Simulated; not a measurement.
## TaGa3: band-structure calculation (part 2 of 2)

The same run, continued: TaGa3 (slab, 12 atoms in the cell); DFT PBE, spin-orbit coupling, plane waves, PAW; cutoff 420 eV, 9×9×1 k-mesh, Gaussian smearing of 0.1 eV. The structure derives from an entry of the Crystallography Open Database. It belongs to a series of runs on one base structure; here: bands of the relaxed slab with spin-orbit coupling.

Geometry of the input (Å; fractional positions):
```
3.8294  0.0000  0.0000
0.0000  3.8294  0.0000
0.0000  0.0000  25.9445
Ga 0.5000  0.0000  0.2824
Ga 0.0000  0.5000  0.2824
Ta 0.5000  0.5000  0.3740
Ga 0.0000  0.0000  0.3656
Ga 0.0000  0.5000  0.4569
Ga 0.5000  0.0000  0.4569
Ta 0.0000  0.0000  0.5415
Ga 0.5000  0.5000  0.5447
Ga 0.5000  0.0000  0.6294
Ga 0.0000  0.5000  0.6294
Ta 0.5000  0.5000  0.7083
Ga 0.0000  0.0000  0.7286
```

## Output, continued
```
  k-point 1: bands = ["-62.8356", "-62.8356", "-62.7627", "-62.7627", "-62.7405", "-62.7405", "-35.7511", "-35.7510", "-35.6824", "-35.6824", "-35.6422", "-35.6421", "-27.0795", "-27.0795", "-27.0439", "-27.0439", "-27.0254", "-27.0252", "-26.9741", "-26.9739", "-26.9310", "-26.9309", "-26.8776", "-26.8776", "-10.0182", "-10.0170", "-9.9927", "-9.9897", "-9.9705", "-9.9677", "-9.9411", "-9.9386", "-9.9202", "-9.9201", "-9.9110", "-9.9074", "-9.8886", "-9.8845", "-9.8727", "-9.8682",
      "-9.8591", "-9.8540", "-9.8487", "-9.8469", "-9.8408", "-9.8395", "-9.8323", "-9.8304", "-9.8226", "-9.8213", "-9.7814", "-9.7780", "-9.7278", "-9.7256", "-9.7130", "-9.7098", "-9.5372", "-9.5368", "-9.5309", "-9.5228", "-9.4784", "-9.4740", "-9.4739", "-9.4668", "-9.4532", "-9.4492", "-9.4430", "-9.4399", "-9.4036", "-9.4026", "-9.3919", "-9.3861", "-9.3837", "-9.3822", "-9.3819", "-9.3750", "-9.3676", "-9.3664", "-9.3587", "-9.3546",
      "-9.3468", "-9.3465", "-9.3130", "-9.3084", "-9.3052", "-9.3004", "-9.2833", "-9.2814", "-9.2560", "-9.2545", "-9.2490", "-9.2483", "-9.2315", "-9.2303", "-9.2237", "-9.2227", "-9.1963", "-9.1958", "-9.1559", "-9.1557", "-9.1443", "-9.1436", "-9.1258", "-9.1255", "-9.0923", "-9.0918", "-9.0257", "-9.0240", "-8.9000", "-8.8977", "-8.8637", "-8.8575", "-8.8308", "-8.8286", "-5.9517", "-5.9509", "-5.2949", "-5.2921", "-4.4276", "-4.4055",
      "-2.8988", "-2.8855", "-1.6038", "-1.5927", "-0.2774", "-0.2750", "1.6442", "1.6454", "2.0335", "2.0347", "2.3060", "2.3115", "2.8433", "2.9200", "3.3257", "3.3696", "3.4994", "3.5112", "3.5731", "3.5800", "3.6978", "3.7027", "3.7370", "3.7641", "3.8235", "3.8550", "4.2518", "4.2795", "4.4395", "4.4532", "4.8823", "4.9442", "5.4232", "5.4308", "5.6163", "5.6763", "5.8158", "5.8582", "5.8676", "5.9416",
      "6.2117", "6.2387", "6.2500", "6.2639", "6.3690", "6.5224", "6.6737", "6.6879", "7.0809", "7.0862", "7.2071", "7.2771", "7.6748", "7.7546", "8.0598", "8.1578", "8.2261", "8.2602", "8.3029", "8.3619", "8.7234", "8.7836", "8.9244", "8.9299", "9.0056", "9.0475", "9.2180", "9.2261", "9.6804", "9.7442", "9.8483", "9.8825", "10.2145", "10.2320", "10.3640", "10.3875", "10.4125", "10.4580", "10.6974", "10.7185",
      "10.8400", "10.8485", "10.9323", "11.0028", "11.1041", "11.1345", "11.5336", "11.5564", "12.0382", "12.0401", "12.1749", "12.2029", "12.6408", "12.7313", "12.8035", "12.8509"]
  k-point 2: bands = ["-62.8354", "-62.8354", "-62.7624", "-62.7624", "-62.7402", "-62.7402", "-35.7530", "-35.7529", "-35.6843", "-35.6843", "-35.6438", "-35.6438", "-27.0899", "-27.0898", "-27.0541", "-27.0541", "-27.0264", "-27.0261", "-26.9764", "-26.9762", "-26.9324", "-26.9323", "-26.8854", "-26.8854", "-10.0130", "-10.0111", "-9.9761", "-9.9721", "-9.9403", "-9.9362", "-9.9148", "-9.9132", "-9.9089", "-9.9034", "-9.8863", "-9.8860", "-9.8746", "-9.8708", "-9.8584", "-9.8480",
      "-9.8468", "-9.8390", "-9.8359", "-9.8320", "-9.8185", "-9.8174", "-9.8151", "-9.8146", "-9.8077", "-9.8041", "-9.7589", "-9.7514", "-9.7207", "-9.7167", "-9.7016", "-9.6960", "-9.5302", "-9.5222", "-9.5182", "-9.5141", "-9.4781", "-9.4773", "-9.4699", "-9.4554", "-9.4370", "-9.4334", "-9.4323", "-9.4246", "-9.4095", "-9.4047", "-9.4003", "-9.3896", "-9.3864", "-9.3815", "-9.3804", "-9.3691", "-9.3682", "-9.3664", "-9.3623", "-9.3526",
      "-9.3496", "-9.3423", "-9.3088", "-9.3030", "-9.2971", "-9.2920", "-9.2907", "-9.2867", "-9.2666", "-9.2640", "-9.2609", "-9.2605", "-9.2473", "-9.2451", "-9.2297", "-9.2284", "-9.2185", "-9.2178", "-9.2085", "-9.2081", "-9.1782", "-9.1767", "-9.1562", "-9.1541", "-9.1158", "-9.1155", "-9.0803", "-9.0771", "-8.8997", "-8.8961", "-8.8654", "-8.8559", "-8.8209", "-8.8181", "-5.5293", "-5.5277", "-4.8869", "-4.8820", "-4.0808", "-4.0410",
      "-2.4863", "-2.4629", "-1.2719", "-1.2509", "-0.0509", "-0.0504", "0.2951", "0.2964", "0.7494", "0.7638", "1.1385", "1.1669", "2.5629", "2.6345", "2.9149", "2.9789", "3.5345", "3.5534", "3.5784", "3.5833", "3.7190", "3.7261", "3.7567", "3.7903", "3.9065", "3.9548", "4.0317", "4.1059", "4.3445", "4.3530", "4.8579", "4.8730", "5.0887", "5.1858", "5.1933", "5.2618", "5.5755", "5.6199", "5.7778", "5.7905",
      "5.9151", "5.9226", "5.9387", "5.9876", "6.4214", "6.4883", "6.6597", "6.7709", "7.5390", "7.5519", "7.6449", "7.6802", "7.7201", "7.7889", "7.9778", "8.0768", "8.1034", "8.2003", "8.8498", "8.8652", "9.0630", "9.0706", "9.1547", "9.1872", "9.5530", "9.5573", "9.8635", "9.8658", "10.0152", "10.0201", "10.2983", "10.3193", "10.4639", "10.4711", "10.8048", "10.8057", "10.9550", "11.0034", "11.0386", "11.0561",
      "11.3157", "11.3301", "11.4456", "11.4465", "11.6956", "11.7432", "11.9315", "11.9873", "12.1347", "12.1876", "12.3322", "12.3391", "12.4136", "12.4324", "12.6921", "12.7467"]
  k-point 14: bands = ["-62.8341", "-62.8341", "-62.7612", "-62.7612", "-62.7390", "-62.7390", "-35.7615", "-35.7614", "-35.6930", "-35.6930", "-35.6518", "-35.6516", "-27.1290", "-27.1290", "-27.0943", "-27.0943", "-27.0343", "-27.0341", "-26.9833", "-26.9827", "-26.9399", "-26.9398", "-26.9241", "-26.9241", "-10.0116", "-10.0111", "-9.9671", "-9.9661", "-9.9124", "-9.9090", "-9.8939", "-9.8935", "-9.8858", "-9.8854", "-9.8763", "-9.8760", "-9.8634", "-9.8615", "-9.8610", "-9.8606",
      "-9.8490", "-9.8461", "-9.8444", "-9.8417", "-9.8171", "-9.8092", "-9.7989", "-9.7989", "-9.7633", "-9.7619", "-9.7508", "-9.7498", "-9.7183", "-9.7117", "-9.7048", "-9.7041", "-9.5393", "-9.5363", "-9.5215", "-9.5187", "-9.4763", "-9.4761", "-9.4643", "-9.4598", "-9.4472", "-9.4435", "-9.4257", "-9.4178", "-9.4131", "-9.4107", "-9.4051", "-9.3980", "-9.3891", "-9.3836", "-9.3594", "-9.3583", "-9.3471", "-9.3459", "-9.3373", "-9.3365",
      "-9.3346", "-9.3335", "-9.3167", "-9.3163", "-9.3065", "-9.3062", "-9.3039", "-9.3015", "-9.2871", "-9.2871", "-9.2834", "-9.2813", "-9.2413", "-9.2413", "-9.2388", "-9.2370", "-9.2137", "-9.2126", "-9.2065", "-9.2043", "-9.1995", "-9.1985", "-9.1972", "-9.1956", "-9.1110", "-9.1103", "-9.1031", "-9.1017", "-8.8945", "-8.8907", "-8.8749", "-8.8704", "-8.7900", "-8.7881", "-2.3472", "-2.3462", "-2.0835", "-2.0791", "-1.1880", "-1.1809",
      "-0.9342", "-0.9325", "-0.6912", "-0.6890", "-0.5071", "-0.4873", "-0.4806", "-0.4718", "-0.3845", "-0.3668", "-0.0761", "-0.0730", "0.9740", "0.9798", "1.2157", "1.2492", "1.6394", "1.6487", "2.1209", "2.2090", "2.3309", "2.3939", "2.6244", "2.6493", "2.7334", "2.8425", "3.0209", "3.1093", "3.2659", "3.2745", "3.3259", "3.3381", "3.8983", "3.9062", "4.1362", "4.1466", "4.4163", "4.4314", "4.5616", "4.5801",
      "6.3588", "6.4528", "6.7015", "6.7124", "6.9024", "6.9143", "7.0584", "7.0789", "7.1333", "7.1705", "7.2518", "7.2785", "7.4137", "7.5222", "7.6011", "7.6441", "7.9633", "7.9777", "8.0065", "8.0913", "8.2446", "8.2894", "8.3459", "8.4824", "8.7396", "8.7645", "8.8579", "8.8780", "9.4836", "9.5260", "9.5652", "9.5803", "10.0153", "10.0421", "10.4649", "10.4652", "10.5782", "10.5868", "10.7169", "10.8071",
      "11.7101", "11.7634", "12.3529", "12.3865", "12.7855", "12.7995", "12.8945", "12.9074", "13.0833", "13.0863", "13.4095", "13.4370", "13.4591", "13.4629", "13.7012", "13.7042"]
--- Löwdin populations: 12 sites ---
  site symbol       q [e]
     0     Ga     13.0183
     1     Ga     13.0183
     2     Ta     12.5013
     3     Ga     13.1935
     4     Ga     13.1254
     5     Ga     13.1254
     6     Ta     12.5332
     7     Ga     13.1250
     8     Ga     13.1283
     9     Ga     13.1283
    10     Ta     12.4533
    11     Ga     13.3218
  spilling = 0.002103 (of n_electrons = 156.000000)
```

## File populations.tsv
```
# site	symbol	l	j	q
# orbitals = lowdin
# n_electrons = 156.000000
# spilling = 0.002103
0	Ga	0_4S	0.5	1.227648
0	Ga	1_4P	0.5	0.625177
0	Ga	1_4P	1.5	1.179659
0	Ga	2_3D	1.5	3.994415
0	Ga	2_3D	2.5	5.991355
1	Ga	0_4S	0.5	1.227648
1	Ga	1_4P	0.5	0.625177
1	Ga	1_4P	1.5	1.179659
1	Ga	2_3D	1.5	3.994415
1	Ga	2_3D	2.5	5.991355
2	Ta	0_5S	0.5	1.916521
2	Ta	0_6S	0.5	0.458934
2	Ta	1_5P	0.5	1.992862
2	Ta	1_5P	1.5	3.980726
2	Ta	2_5D	1.5	1.834974
2	Ta	2_5D	2.5	2.317265
3	Ga	0_4S	0.5	1.150700
3	Ga	1_4P	0.5	0.701724
3	Ga	1_4P	1.5	1.361318
3	Ga	2_3D	1.5	3.991757
3	Ga	2_3D	2.5	5.988043
4	Ga	0_4S	0.5	1.038859
4	Ga	1_4P	0.5	0.722151
4	Ga	1_4P	1.5	1.382568
4	Ga	2_3D	1.5	3.992660
4	Ga	2_3D	2.5	5.989184
5	Ga	0_4S	0.5	1.038859
5	Ga	1_4P	0.5	0.722151
5	Ga	1_4P	1.5	1.382568
5	Ga	2_3D	1.5	3.992660
5	Ga	2_3D	2.5	5.989184
6	Ta	0_5S	0.5	1.914991
6	Ta	0_6S	0.5	0.442308
6	Ta	1_5P	0.5	1.993057
6	Ta	1_5P	1.5	3.981362
6	Ta	2_5D	1.5	1.849748
6	Ta	2_5D	2.5	2.351728
7	Ga	0_4S	0.5	1.159291
7	Ga	1_4P	0.5	0.673347
7	Ga	1_4P	1.5	1.312229
7	Ga	2_3D	1.5	3.991897
7	Ga	2_3D	2.5	5.988206
8	Ga	0_4S	0.5	1.044227
8	Ga	1_4P	0.5	0.721107
8	Ga	1_4P	1.5	1.381229
8	Ga	2_3D	1.5	3.992564
8	Ga	2_3D	2.5	5.989187
9	Ga	0_4S	0.5	1.044227
9	Ga	1_4P	0.5	0.721107
9	Ga	1_4P	1.5	1.381229
9	Ga	2_3D	1.5	3.992564
9	Ga	2_3D	2.5	5.989187
10	Ta	0_5S	0.5	1.925295
10	Ta	0_6S	0.5	0.502587
10	Ta	1_5P	0.5	1.992326
10	Ta	1_5P	1.5	3.978964
10	Ta	2_5D	1.5	1.838329
10	Ta	2_5D	2.5	2.215760
11	Ga	0_4S	0.5	1.345124
11	Ga	1_4P	0.5	0.673670
11	Ga	1_4P	1.5	1.318668
11	Ga	2_3D	1.5	3.993651
11	Ga	2_3D	2.5	5.990653
```

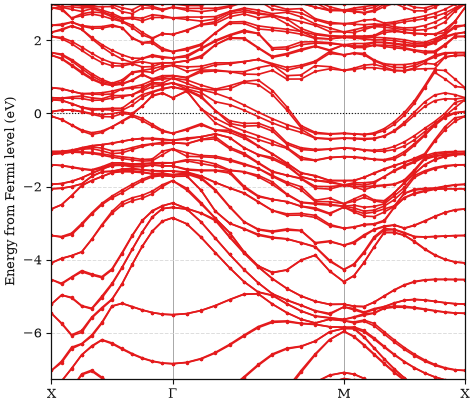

**Figure 1.** Band structure along X–Γ–M–X, with energies from the Fermi level. Bands cross the Fermi level: a metal at this level of theory.

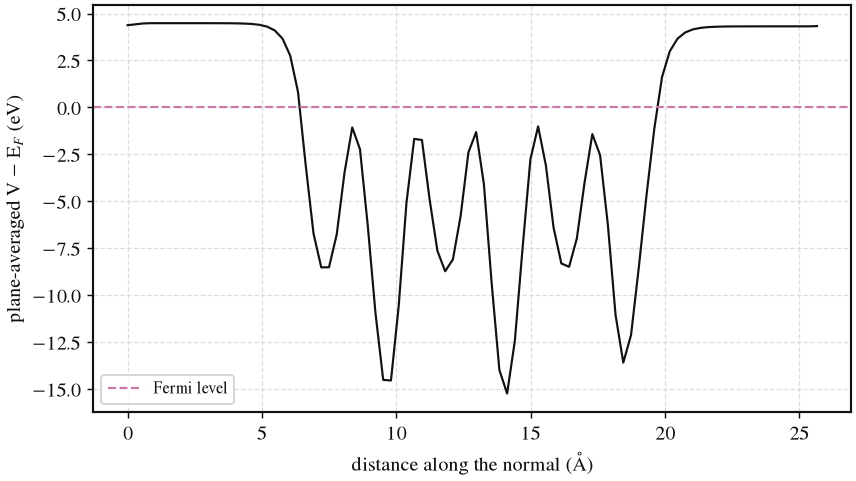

**Figure 2.** Plane average of the electrostatic potential energy of an electron across the cell, from the Fermi level. The vacuum level lies 4.32 eV above the Fermi level on the upper side and 4.48 eV on the lower.

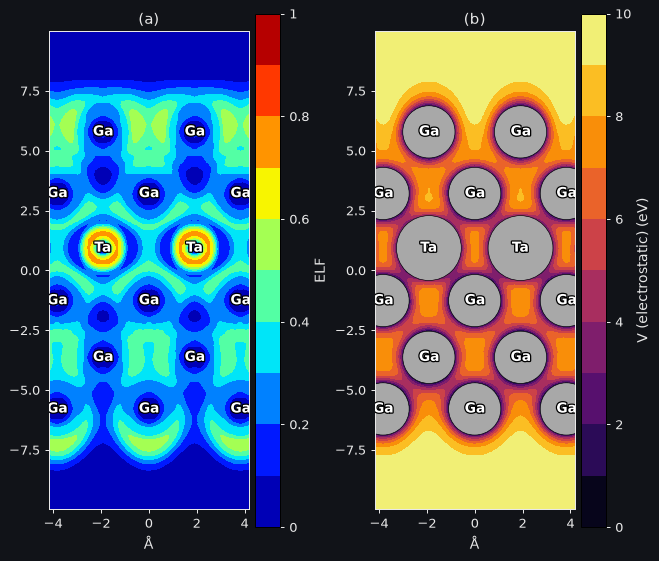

**Figure 3.** (a) electron localisation function; (b) electrostatic potential (local pseudopotential plus Hartree) felt by an electron on the (100) plane of the calculation cell, a cut from vacuum to vacuum. Grey discs, where drawn, cover atomic cores. The section cuts through Ga and Ta sites. Ga–Ga (2.88 Å): the ELF is about 0.35 at the midpoint; no localised pair between them. The strong features right at Ta lie inside the PAW spheres (semicore, d or f shells) and say nothing about bonding. The plotted fields are those of the smooth pseudo-waves, so they aren't physical inside the PAW spheres.

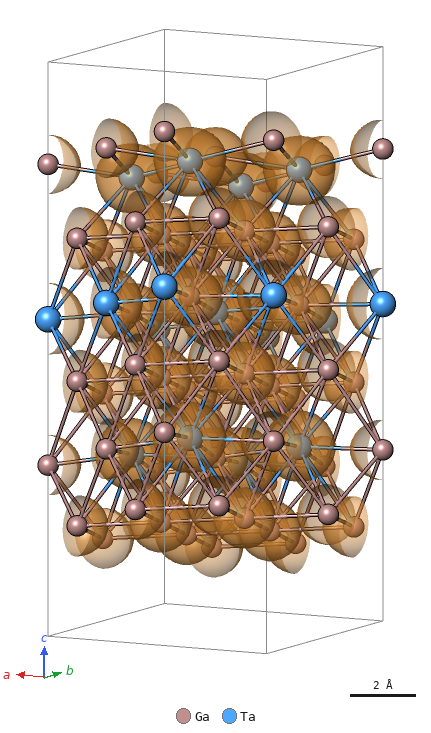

**Figure 4.** Isosurface of the valence electron density at 0.4 e/Å³ (orange), seen at an oblique angle. Sticks mark near contacts. At this value the density breaks into separate islands; it holds about 80 % of the electrons treated as valence (semicore included). It is pinched off along the Ga–Ga (2.71 Å), Ta–Ga (2.71 Å), Ta–Ga (2.76 Å) and Ta–Ga (2.80 Å) contacts. On the grid the lowest density along these lines, outside the cores, is 0.26 e/Å³ (Ga–Ga, 2.71 Å), 0.32 e/Å³ (Ta–Ga, 2.71 Å), 0.31 e/Å³ (Ta–Ga, 2.76 Å) and 0.29 e/Å³ (Ta–Ga, 2.80 Å).

## Key numbers

```tsv
quantity	value
outcome	converged
electrons treated	156
free energy	−63912.1225 eV
work function, top face	4.32 eV
work function, bottom face	4.48 eV
Fermi energy	5.130 eV
gap on the k-point mesh	none (metallic)
net moment of the cell	0.00 μB
integrated absolute moment	0.00 μB
work function (upper face)	4.32 eV
largest force (length of the vector)	0.043 eV/Å
wall time	3.8 min (CPU time 15 min)
peak memory	6.5 GiB
```

## Notes

Warnings of the run: the exchange-correlation potential is rough where the density is thin.

Hardware: 4 threads of AMD EPYC 9R45 (Zen 5). The host was shared with other jobs. The program was a development build.
